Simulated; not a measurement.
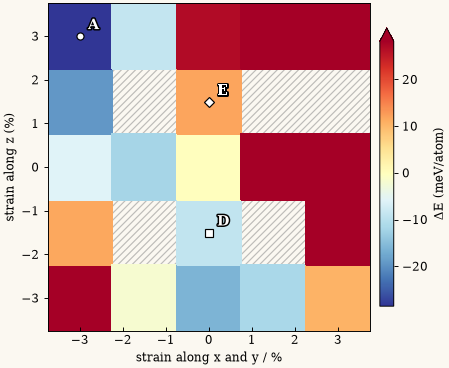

Ta (Fm-3m, No. 225; 1 atom in the cell). 
- The cell is strained homogeneously, by one strain along x and y and another along z, with fractional coordinates fixed (x, y and z along the cube axes).
- The first coordinate is: strain along x and y; the second: strain along z.
- The grid has 5 × 5 points. At 5 points there is no value.
- Energies are in meV/atom, from the unstrained cell.
- The reference cell is the one listed in the database, not relaxed at this level.
- The calculation used an electronic-structure code, DFT PBEsol, scalar-relativistic, plane waves, PAW. Settings: cutoff 420 eV, k-mesh 20×20×20, gaussian smearing 0.15 eV, no spin polarisation.

The picture shows one coloured cell a grid point, one colour for all values above the top of the scale, hatched blanks where no value was computed, lettered points.

Rank the lettered points by energy, lowest first.

A (−29 meV/atom), D (−9 meV/atom), E (12 meV/atom).
